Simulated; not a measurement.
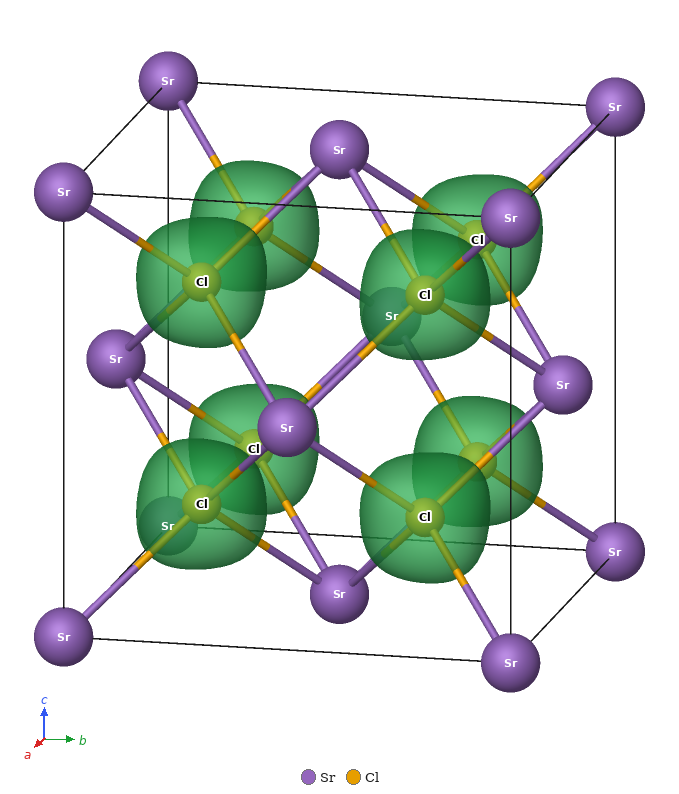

Figure 1: SrCl2. Where the hole sits when 0.5 electron is taken from the 3-atom cell of the calculation (uniform compensating background, atoms fixed); the change of density for each carrier, counted positive where the carrier is: green surfaces at +0.03, none at −0.03 1/Å³, in the conventional cell seen slightly off an axis (the regions close to the nuclei are left out). Cores are masked to 1.0 Å (Sr) and 0.7 Å (Cl).

Space group Fm-3m.

The calculation used DFT PBE, scalar-relativistic, plane waves, PAW.

The plotted fields are those of the smooth pseudo-waves, so they aren't physical inside the PAW spheres.

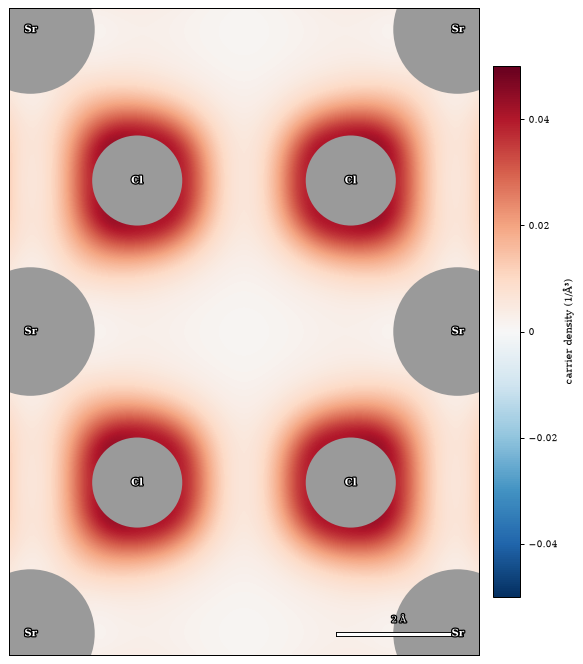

Second picture: a map on the (011) plane of the conventional cell, with grey discs over the atomic cores.

> Where does the doped charge go?

Summed over atomic cells sized by the Bader volumes, the hole divides as Cl about 90 % and Sr about 10 %; the most favoured element is Cl, which fills 75 % of the volume. Over the whole cell, outside the cores, it is densest at the edge of the masked core of Cl. The counter-flow of charge adds up to under 0.1 e for each carrier. These are shares of the net change, screening included; the states that take the carrier can be more concentrated. This is very heavy doping, far beyond the dilute limit.

Run times: 19 s (hole) and 19 s (base cell), on 1 thread of Arm Neoverse N1, with other jobs on the host.
